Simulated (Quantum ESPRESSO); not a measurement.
**A series of single points on Al$_{2}$O$_{3}$**

System: Al$_{2}$O$_{3}$ (C2/c, 10 atoms in the cell).
Method: Kohn-Sham DFT of a periodic cell, LDA, GBRV 1.5 LDA, no spin polarisation (Quantum ESPRESSO 7.5).

The 7 runs differ only in the geometry, by an even scaling of the cell at fixed fractional positions. The structure derives from a Materials Project entry.

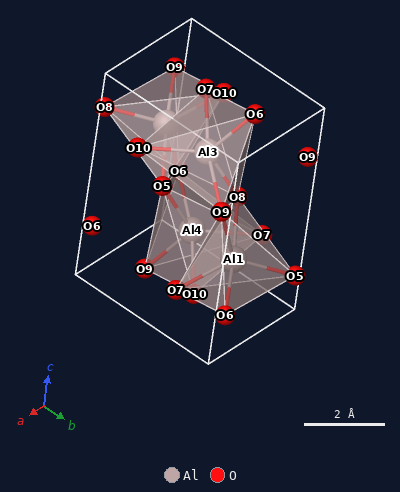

Figure 1. The structure of run 4 (polyhedral view of the cell of the calculation, seen slightly off an axis; polyhedra are completed across the faces of the cell; atoms are numbered from 1 in the order of the input).

## Input of run 4
```
&CONTROL
  calculation = 'scf'
  prefix = 'pwscf'
  outdir = './tmp'
  pseudo_dir = './pseudo'
  tprnfor = .true.
  tstress = .true.
  disk_io = 'low'
/
&SYSTEM
  ibrav = 0
  celldm(1) = 8
  nat = 10
  ntyp = 2
  ecutwfc = 45
  ecutrho = 360
  nbnd = 33
  occupations = 'smearing'
  smearing = 'fd'
  degauss = 0.00367493
/
&ELECTRONS
  conv_thr = 2d-09
  electron_maxstep = 120
  mixing_beta = 0.5
/
ATOMIC_SPECIES
Al    26.9815 al_lda_v1.uspp.F.UPF
O     15.9990 o_lda_v1.2.uspp.F.UPF
CELL_PARAMETERS alat
  1.0472572073102  -0.6779147560991   0.0000000000000
  1.0472572073102   0.6779147560991   0.0000000000000
 -0.5169705907132   0.0000000000000   1.1002591549275
ATOMIC_POSITIONS crystal
Al     0.7420240000    0.9272510000    0.4189570000
Al     0.2579760000    0.0727490000    0.5810430000
Al     0.9272510000    0.7420240000    0.9189570000
Al     0.0727490000    0.2579760000    0.0810430000
O      0.3926860000    0.1806220000    0.3549530000
O      0.9573580000    0.0426420000    0.2500000000
O      0.8193780000    0.6073140000    0.1450470000
O      0.6073140000    0.8193780000    0.6450470000
O      0.0426420000    0.9573580000    0.7500000000
O      0.1806220000    0.3926860000    0.8549530000
K_POINTS automatic
6 6 6 0 0 0
```

## File pp_density.in of run 4
```
&INPUTPP
  prefix = 'pwscf'
  outdir = './tmp'
  filplot = 'density.dat'
  plot_num = 0
/
&PLOT
  nfile = 1
  filepp(1) = 'density.dat'
  iflag = 3
  output_format = 6
  fileout = 'density.cube'
/
```

## File pp_potential.in of run 4
```
&INPUTPP
  prefix = 'pwscf'
  outdir = './tmp'
  filplot = 'potential.dat'
  plot_num = 11
/
&PLOT
  nfile = 1
  filepp(1) = 'potential.dat'
  iflag = 3
  output_format = 6
  fileout = 'potential.cube'
/
```

## File bands.in of run 4
```
&CONTROL
  calculation = 'bands'
  prefix = 'pwscf'
  outdir = './tmp'
  pseudo_dir = './pseudo'
  disk_io = 'low'
  verbosity = 'high'
/
&SYSTEM
  ibrav = 0
  celldm(1) = 8
  nat = 10
  ntyp = 2
  ecutwfc = 45
  ecutrho = 360
  nbnd = 33
  occupations = 'smearing'
  smearing = 'fd'
  degauss = 0.00367493
/
&ELECTRONS
  conv_thr = 1d-08
  electron_maxstep = 120
  mixing_beta = 0.5
  diago_full_acc = .true.
  startingwfc = 'random'
/
ATOMIC_SPECIES
Al    26.9815 al_lda_v1.uspp.F.UPF
O     15.9990 o_lda_v1.2.uspp.F.UPF
CELL_PARAMETERS alat
  1.0472572073102  -0.6779147560991   0.0000000000000
  1.0472572073102   0.6779147560991   0.0000000000000
 -0.5169705907132   0.0000000000000   1.1002591549275
ATOMIC_POSITIONS crystal
Al     0.7420240000    0.9272510000    0.4189570000
Al     0.2579760000    0.0727490000    0.5810430000
Al     0.9272510000    0.7420240000    0.9189570000
Al     0.0727490000    0.2579760000    0.0810430000
O      0.3926860000    0.1806220000    0.3549530000
O      0.9573580000    0.0426420000    0.2500000000
O      0.8193780000    0.6073140000    0.1450470000
O      0.6073140000    0.8193780000    0.6450470000
O      0.0426420000    0.9573580000    0.7500000000
O      0.1806220000    0.3926860000    0.8549530000
K_POINTS crystal
60
 0.0000000000  0.0000000000  0.0000000000 1
-0.1088670745 -0.1088670745 -0.0406636117 1
-0.2177341490 -0.2177341490 -0.0813272233 1
-0.3266012236 -0.3266012236 -0.1219908350 1
-0.4354682981 -0.4354682981 -0.1626544466 1
-0.5443353726 -0.5443353726 -0.2033180583 1
-0.6532024471 -0.6532024471 -0.2439816699 1
-0.7620695216 -0.7620695216 -0.2846452816 1
-0.5803917338 -0.5803917338 -0.4547467112 1
-0.3987139460 -0.3987139460 -0.6248481408 1
-0.5000000000 -0.5000000000 -0.5000000000 1
-0.5284149221 -0.4715850779 -0.5000000000 1
-0.4715850779  0.4715850779  0.5000000000 1
-0.3772680624  0.3772680624  0.5000000000 1
-0.2829510468  0.2829510468  0.5000000000 1
-0.1886340312  0.1886340312  0.5000000000 1
-0.0943170156  0.0943170156  0.5000000000 1
 0.0000000000  0.0000000000  0.5000000000 1
-0.1406781372 -0.1406781372  0.5694446972 1
-0.2813562743 -0.2813562743  0.6388893944 1
-0.4220344115 -0.4220344115  0.7083340917 1
-0.5627125487 -0.5627125487  0.7777787889 1
-0.7033906858 -0.7033906858  0.8472234861 1
-0.8440688230 -0.8440688230  0.9166681833 1
-0.9847469602 -0.9847469602  0.9861128805 1
-1.1254250973 -1.1254250973  1.0555575777 1
-1.0671874259 -1.0671874259  0.8965898625 1
-1.0089497544 -1.0089497544  0.7376221473 1
-0.9507120829 -0.9507120829  0.5786544321 1
-0.8924744114 -0.8924744114  0.4196867169 1
-0.8342367399 -0.8342367399  0.2607190017 1
-0.7759990685 -0.7759990685  0.1017512865 1
-0.7177613970 -0.7177613970 -0.0572164287 1
-0.6595237255 -0.6595237255 -0.2161841439 1
-0.6012860540 -0.6012860540 -0.3751518592 1
 0.1254250973  1.1254250973 -1.0555575777 1
-0.0562526905  0.9437473095 -0.8854561481 1
-0.2379304784  0.7620695216 -0.7153547184 1
-0.3034478588  0.6965521412 -0.5365160388 1
-0.3689652392  0.6310347608 -0.3576773592 1
-0.4344826196  0.5655173804 -0.1788386796 1
-0.5000000000  0.5000000000  0.0000000000 1
-0.4166666667  0.4166666667  0.0000000000 1
-0.3333333333  0.3333333333  0.0000000000 1
-0.2500000000  0.2500000000  0.0000000000 1
-0.1666666667  0.1666666667  0.0000000000 1
-0.0833333333  0.0833333333  0.0000000000 1
 0.0000000000  0.0000000000  0.0000000000 1
-0.0714285714  0.0000000000 -0.0714285714 1
-0.1428571429  0.0000000000 -0.1428571429 1
-0.2142857143  0.0000000000 -0.2142857143 1
-0.2857142857  0.0000000000 -0.2857142857 1
-0.3571428571  0.0000000000 -0.3571428571 1
-0.4285714286  0.0000000000 -0.4285714286 1
-0.5000000000  0.0000000000 -0.5000000000 1
-0.5000000000  0.0000000000  0.0000000000 1
-0.3750000000  0.0000000000  0.0000000000 1
-0.2500000000  0.0000000000  0.0000000000 1
-0.1250000000  0.0000000000  0.0000000000 1
 0.0000000000  0.0000000000  0.0000000000 1
```

Command:
```bash
OMP_NUM_THREADS=1 mpirun -n 2 pw.x -nk 2 -in pw.in > pw.out
OMP_NUM_THREADS=1 mpirun -n 1 pp.x -in pp_density.in > pp_density.out
OMP_NUM_THREADS=1 mpirun -n 1 pp.x -in pp_potential.in > pp_potential.out
OMP_NUM_THREADS=1 mpirun -n 2 pw.x -nk 2 -in bands.in > bands.out
```

Lattice vectors (Å) and fractional positions of run 4:
```
   4.433477   -2.869896    0.000000
   4.433477    2.869896    0.000000
  -2.188552    0.000000    4.657857
Al  0.742024  0.927251  0.418957
Al  0.257976  0.072749  0.581043
Al  0.927251  0.742024  0.918957
Al  0.072749  0.257976  0.081043
O   0.392686  0.180622  0.354953
O   0.957358  0.042642  0.250000
O   0.819378  0.607314  0.145047
O   0.607314  0.819378  0.645047
O   0.042642  0.957358  0.750000
O   0.180622  0.392686  0.854953
```

Run 6 has the same physical settings and fractional positions; its lattice vectors (Å) are:
```
   4.491819   -2.907662    0.000000
   4.491819    2.907662    0.000000
  -2.217352    0.000000    4.719151
```

## Results, with one run withheld

```csv
run,volume per atom (Å³),"free energy per atom, from the lowest run given (meV)",pressure (GPa),gap on the mesh (eV)
1,11.142,4.11,4.69,4.84
2,11.379,0.00,0.66,4.70
3,11.616,1.57,−2.97,4.56
4,11.853,8.24,−6.24,4.42
5,12.090,19.51,−9.19,4.29
6,12.327,?,?,?
7,12.564,54.08,−14.23,4.03
```

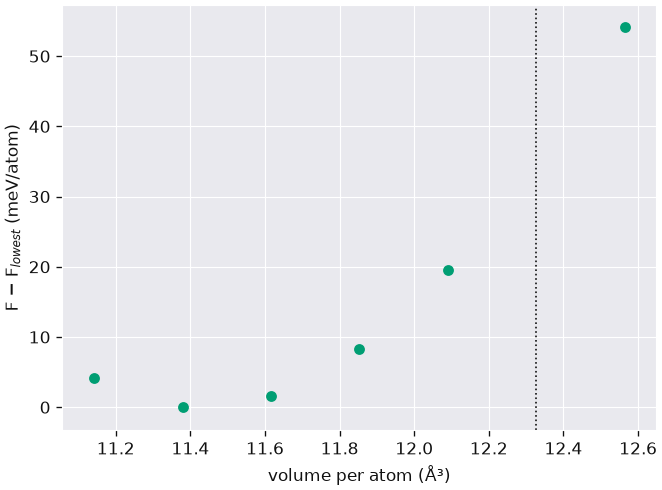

Figure 2. Free energy per atom of the runs given; the dotted line marks run 6.

What should run 6 give?

A cubic polynomial in V^(−2/3) (the Birch–Murnaghan form), fitted to the 6 runs given, misses them by under 0.01 meV per atom. With x = V^(−2/3) − 0.19339 Å⁻², it reads F = 4.9982 − 2762.6 x + 3.7263e+05 x² + 58405 x³ (meV per atom). At run 6 it gives 34.93 meV per atom, and the run itself gives 34.93. The slope of the fit gives a pressure −dF/dV of −11.73 GPa there, and the run prints −11.85 GPa. The two needn't agree exactly: the fit is approximate, and the printed stress carries an error of its own. The fit has its minimum at 11.429 Å³ per atom, where V d²F/dV² gives 181 GPa. Cell shape and fractional positions are held, so this is the stiffness under even scaling; the relaxed bulk modulus wasn't computed. The gap on the mesh goes, without turning, from 4.84 eV in run 1 to 4.03 eV in run 7; run 6 has 4.16 eV. These are gaps of this functional on this mesh, which can miss the band edges; they aren't the measured gap.

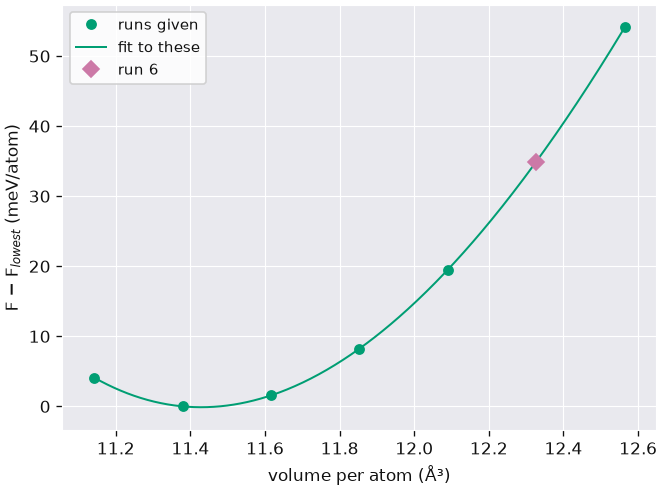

Figure 3. The fit and the withheld run.

## Some lines of the output (run 6)
```
[...]
     total energy              =    -220.80238102 Ry
     total energy              =    -221.53180308 Ry
     total energy              =    -221.58469975 Ry
     total energy              =    -221.58859005 Ry
     total energy              =    -221.58856025 Ry
     total energy              =    -221.58873668 Ry
     total energy              =    -221.58874482 Ry
     total energy              =    -221.58874667 Ry
     total energy              =    -221.58874669 Ry
     the Fermi energy is     5.2086 ev
!    total energy              =    -221.58874669 Ry
     The total energy is F=E-TS. E is the sum of the following terms:
     Computing stress (Cartesian axis) and pressure
          total   stress  (Ry/bohr**3)                   (kbar)     P=     -118.45
```

Wall time of the runs with 10 atoms in the input: LDA single point (6 runs), 95 s to 1.7 min each; LDA band structure, 3 min. They ran on 2 MPI ranks of Arm Neoverse V2. This isn't a like-for-like benchmark. The hosts were shared, so the times are rough.
